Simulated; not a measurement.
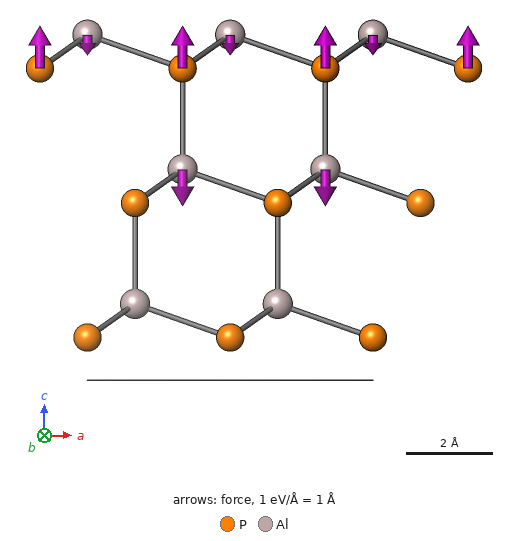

Starting geometry of a slab of composition AlP (cut from the F-43m phase) with the computed forces as purple arrows. A ball-and-stick model of the cell of the calculation, outlined in the plane, without the vacuum, seen along the b axis.

Case: clean slab, lower planes held. The slab is the (1 1 1) face of AlP. 12 atoms are held fixed.

These are results of DFT PBE+D3(BJ), scalar-relativistic, plane waves, PAW, not measurements.

The input:
```yaml
crystal:
  lattice:
    - [7.7102570176, 0.0, 0.0]
    - [-3.8551285088, 6.6772784469, 0.0]
    - [0.0, 0.0, 23.0823233045]
  atoms:
    - { symbol: P, position: [0.5, 0.0, 0.3465855622] }
    - { symbol: P, position: [0.5, 0.5, 0.3465855622] }
    - { symbol: P, position: [0.0, 0.0, 0.3465855622] }
    - { symbol: P, position: [0.0, 0.5, 0.3465855622] }
    - { symbol: Al, position: [0.1666666667, 0.8333333333, 0.3806776595] }
    - { symbol: Al, position: [0.1666666667, 0.3333333333, 0.3806776595] }
    - { symbol: Al, position: [0.6666666667, 0.8333333333, 0.3806776595] }
    - { symbol: Al, position: [0.6666666667, 0.3333333333, 0.3806776595] }
    - { symbol: P, position: [0.6666666667, 0.8333333333, 0.4829539514] }
    - { symbol: P, position: [0.6666666667, 0.3333333333, 0.4829539514] }
    - { symbol: P, position: [0.1666666667, 0.8333333333, 0.4829539514] }
    - { symbol: P, position: [0.1666666667, 0.3333333333, 0.4829539514] }
    - { symbol: Al, position: [0.3333333333, 0.6666666667, 0.5170460486] }
    - { symbol: Al, position: [0.3333333333, 0.1666666667, 0.5170460486] }
    - { symbol: Al, position: [0.8333333333, 0.6666666667, 0.5170460486] }
    - { symbol: Al, position: [0.8333333333, 0.1666666667, 0.5170460486] }
    - { symbol: P, position: [0.8333333333, 0.6666666667, 0.6193223405] }
    - { symbol: P, position: [0.8333333333, 0.1666666667, 0.6193223405] }
    - { symbol: P, position: [0.3333333333, 0.6666666667, 0.6193223405] }
    - { symbol: P, position: [0.3333333333, 0.1666666667, 0.6193223405] }
    - { symbol: Al, position: [0.5, 0.5, 0.6534144378] }
    - { symbol: Al, position: [0.5, 0.0, 0.6534144378] }
    - { symbol: Al, position: [0.0, 0.5, 0.6534144378] }
    - { symbol: Al, position: [0.0, 0.0, 0.6534144378] }
basis:
  ecutwfc: 420
kpoints:
  mp_grid: { grid: [3, 3, 1] }
hamiltonian:
  xc: pbe
  dispersion: d3bj
scf:
  occupations: { method: gaussian, width: 0.05 }
output:
  forces: true
  eigenvalues: true
  write_density: true
  write_potential: true
  elf: true
  volumetric_format: npy
relax:
  adjacent_minimum: "off"
  f_tol: 0.03
  max_steps: 70
  constraints: [{ sites: [0, 1, 2, 3, 4, 5, 6, 7, 8, 9, 10, 11] }]
efield:
  axis: 3
  dipole_correction: true
  ramp_width: 0.04
```

Launched with:
```bash
dft run input.yaml --threads 2 --pin off --max-ram 6144MiB --backend cpu --events-out ev --progress --plain --runs-dir out
```

Q: Is this structure relaxed? If not, where do the atoms go?

A: It isn't relaxed: the largest force vector, on P atoms, is 1.01 eV/Å. The final displacements follow the starting forces only in part (cosine between the two patterns 0.70). The largest moves, 0.15 Å, are those of Al21, Al22, Al23 and Al24. Al21 goes along the normal (−c). Largest moves by element: Al 0.15 Å, P 0.02 Å. The cell stays as it was. Near-neighbour distances that change, for instance: Al13–P19 2.361 → 2.478 Å, P17–Al21 2.361 → 2.310 Å, P10–Al14 2.361 → 2.330 Å. Bond angles that change, for instance: Al16–P18–Al22 109.5° → 105.5°, Al22–P18–Al23 109.5° → 113.1°, P17–Al23–P18 109.5° → 113.1°. Over 3 geometry steps the energy falls by 0.327 eV per cell of the calculation. The largest force component left free by the constraints goes from 1 to 0.017 eV/Å. The run took 65 s on 2 threads of Arm Neoverse V1, with other jobs on the host, peak memory 1.3 GiB.
